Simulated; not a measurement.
## Energy of CoSi2 along a shift of atoms along one path

System: CoSi2 (I4mm, 3 atoms in the cell).
Method: DFT PBEsol, scalar-relativistic, plane waves, PAW, no spin polarisation.

The 6 runs differ only in the geometry, by a shift of atoms along one path in a fixed cell. The shift s is measured from run 4: Si2 moves along the Cartesian direction (0.00, 1.00, 0.00), and Si3 with it in fixed proportion. The structure derives from an entry of the Crystallography Open Database.

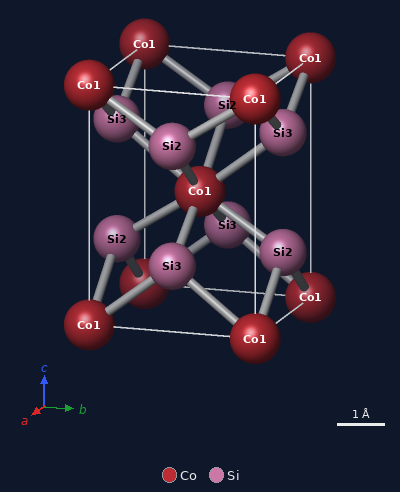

Figure 1. The structure of run 4 (ball-and-stick view of the cell 2 times as large as that of the calculation, set on its symmetry axes, seen slightly off an axis; atoms are numbered from 1 in the order of the input).

## Input of run 4
```yaml
crystal:
  lattice:
    - [0.0, 2.656253972, 2.656253972]
    - [2.656253972, 0.0, 2.656253972]
    - [2.656253972, 2.656253972, 0.0]
  atoms:
    - { symbol: Co, position: [0.0, 0.0, 0.0] }
    - { symbol: Si, position: [0.2735293766, 0.2264706234, 0.2735293766] }
    - { symbol: Si, position: [0.7735293766, 0.7264706234, 0.7735293766] }
basis:
  ecutwfc: 420
kpoints:
  mp_grid: { grid: [16, 16, 16] }
hamiltonian:
  xc: pbesol
scf:
  occupations: { method: gaussian, width: 0.15 }
output:
  forces: true
  stress: true
  eigenvalues: true
```

Command:
```bash
dft run input.yaml --threads 1 --pin off --max-ram 2560MiB --backend cpu --events-out ev --progress --plain --runs-dir out
```

Run 5 differs from it as follows:
```diff
-    - { symbol: Si, position: [0.2735293766, 0.2264706234, 0.2735293766] }
-    - { symbol: Si, position: [0.7735293766, 0.7264706234, 0.7735293766] }
+    - { symbol: Si, position: [0.2782352519, 0.2217647481, 0.2782352519] }
+    - { symbol: Si, position: [0.7782352519, 0.7217647481, 0.7782352519] }
```

## Results, with one run withheld

```tsv
run	shift s of Si2 (Å)	free energy per atom, from the lowest run given (meV)	pressure (GPa)	force along the path (eV/Å)
1	−0.3250	81.74	3.41	2.492
2	−0.1000	0.00	0.03	−0.311
3	−0.0500	10.37	0.47	−0.934
4	0.0000	31.13	1.33	−1.557
5	0.0250	?	?	?
6	0.0500	62.28	2.62	−2.181
```

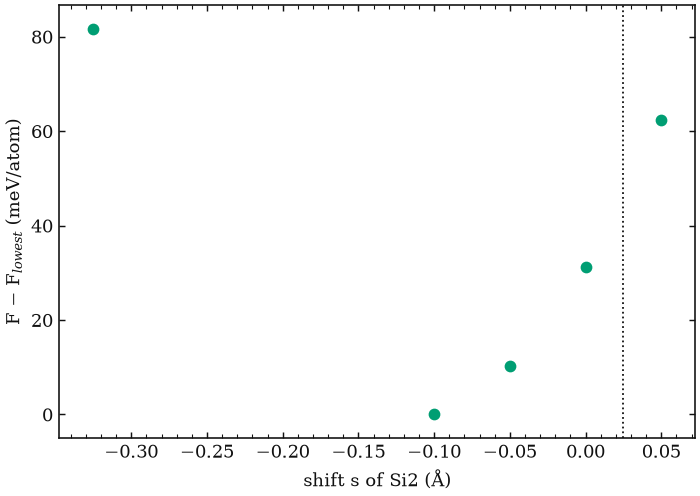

Figure 2. Free energy per atom of the runs given; the dotted line marks run 5.

Fit the runs given and predict run 5.

A cubic polynomial in the coordinate, fitted to the 5 runs given, misses them by under 0.01 meV per atom. With x = s + 0.0850, it reads F = 2.0206 + 165.88 x + 2076.8 x² + 6.6362 x³ (meV per atom). At run 5 it gives 45.41 meV per atom, and the run itself gives 45.40. The slope of the fit gives a force −dF/ds of −1.869 eV/Å along the path (summed over the atoms that move), and the printed forces give −1.869 eV/Å. The fit has its minimum at s = −0.1249 Å.

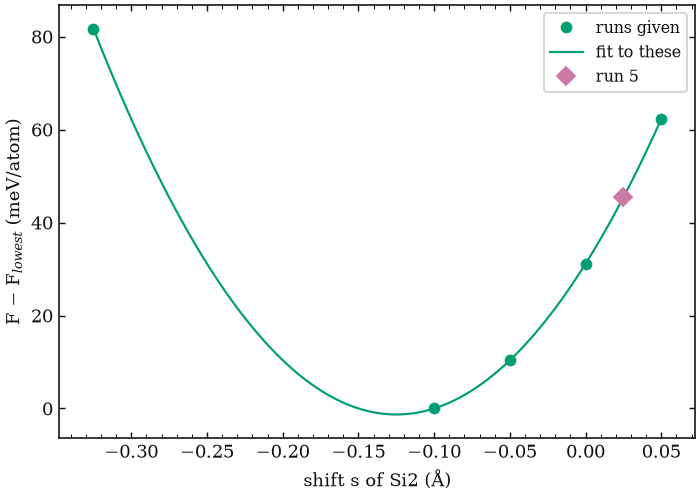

Figure 3. The fit and the withheld run.

## Output, shortened to warnings, some set-up lines, iterations and results (run 5)
```
Basis set: ecut = 420 eV, 725 PW (Γ), exchange–correlation on 54×54×54 points (8 copies of the dense FFT grid, shifted against one another)
Symmetry: 8 space group operations
k-points: 349 of 4096 (time reversal used)
Initial density: superposition of atomic densities (neutral atoms: chi_scale 0, normalization atom), corrected by the library's trained network
[...]
SCF iter   1: F=—  HF=-6337.593376 eV  |F-HF|=—  |Δ(HF+E_count)|=         —  Δρ=1.71e-2  dr2=7.50e-2  ethr=1.77e-3  ⟨swp⟩=5.0  Hψ=30397  notcnv=0
SCF iter   2: F=—  HF=-6337.586600 eV  |F-HF|=—  |Δ(HF+E_count)|=   6.78e-3  Δρ=5.56e-3  dr2=1.05e-2  ethr=3.00e-4  ⟨swp⟩=1.5  Hψ=8918  notcnv=0  defer=1
SCF iter   3: F=—  HF=-6337.585774 eV  |F-HF|=—  |Δ(HF+E_count)|=   8.27e-4  Δρ=1.10e-3  dr2=8.22e-4  ethr=4.21e-5  ⟨swp⟩=1.1  Hψ=5883  notcnv=0  defer=1
SCF iter   4: F=—  HF=-6337.585798 eV  |F-HF|=—  |Δ(HF+E_count)|=   2.40e-5  Δρ=4.28e-4  dr2=9.18e-5  ethr=3.29e-6  ⟨swp⟩=2.8  Hψ=9170  notcnv=0  defer=1
SCF iter   5: F=—  HF=-6337.585804 eV  |F-HF|=—  |Δ(HF+E_count)|=   6.60e-6  Δρ=8.34e-5  dr2=3.19e-6  ethr=3.67e-7  ⟨swp⟩=2.3  Hψ=7552  notcnv=0  defer=1
SCF iter   6: F=—  HF=-6337.585806 eV  |F-HF|=—  |Δ(HF+E_count)|=   1.44e-6  Δρ=7.73e-5  dr2=1.19e-6  ethr=1.28e-8  ⟨swp⟩=2.0  Hψ=10206  notcnv=0  defer=1
SCF iter   7: F=—  HF=-6337.585806 eV  |F-HF|=—  |Δ(HF+E_count)|=   1.17e-7  Δρ=1.98e-5  dr2=1.05e-7  ethr=4.75e-9  ⟨swp⟩=2.5  Hψ=8812  notcnv=0  defer=1
SCF iter   8: F=-6337.585806 eV  HF=-6337.585806 eV  |F-HF|=3.71e-9  |Δ(HF+E_count)|=   8.27e-9  Δρ=4.50e-6  dr2=5.19e-9  ethr=4.00e-10  ⟨swp⟩=4.6  Hψ=19420  notcnv=0
SCF 1 converged in 8 iterations: F = -6337.585806 eV  dr2 = 5.19e-9
SCF converged after 8 iterations
Free energy (F): -6337.585806 eV
Harris-Foulkes:  -6337.585806 eV  (|F-HF|=3.71e-9)
Internal energy: -6337.574556 eV  (E = F + TS)
E sigma→0 (E₀):  -6337.580181 eV
Entropy (-TS):   -0.011250 eV (-3.750 meV/atom)
Fermi energy:    13.176287 eV
--- Per-component energies (eV) ---
  E_band       = -277.252803
  E_kinetic    = 550.256820
  E_local      = -4074.859367  (includes V_loc(G=0)·N_el)
  E_nonlocal   = 504.323146
  E_hartree    = 1772.705340
  E_xc         = -272.988539
  E_vxc        = -306.081422  (∫ρ·V_xc dr)
  E_paw        = -2482.235082  (= ΣΔE_a)
  E_vpaw       = -496.296862  (= ΣTr[D̂ρ^β])
  E_aug_tail   = 0.000049  (compensation charges beyond the density's cutoff)
  E_ewald      = -2335.028464
  E_core_change = 0.251541  (= ΣΔE_core)
  E_smearing   = -0.011250  (= −TS)
  E_closure    = -0.000000  (closes the sum)
  Σ components = -6337.585806   (vs F -6337.585806, Δ=0.00e0)
--- Forces (eV/Å), atoms counted from 1 ---
  atom   1  Co    -0.00000000     1.86874935     0.00000000
  atom   2  Si     0.00000000    -0.93436915     0.00000000
  atom   3  Si     0.00000000    -0.93436915    -0.00000000
  max |Σ_I F_I| component: 1.11e-5 eV/Å
--- Stress (GPa, compression-positive) ---
        2.285498       0.000000       0.000000
        0.000000       1.193506       0.000000
        0.000000       0.000000       2.285498
  P = ⅓ Tr σ = 1.9215 GPa (19.215 kbar)
```

Notes: The run has no spin polarisation, so a magnetic state may lie lower.

Timing: 6 timed runs behind this (PBEsol single point; inputs of 3 atoms) took 9.8 to 11 s of wall time each (median 9.8 s), on one thread of Intel Xeon 6975P-C (Granite Rapids). The hosts were shared, and the program was a development build.
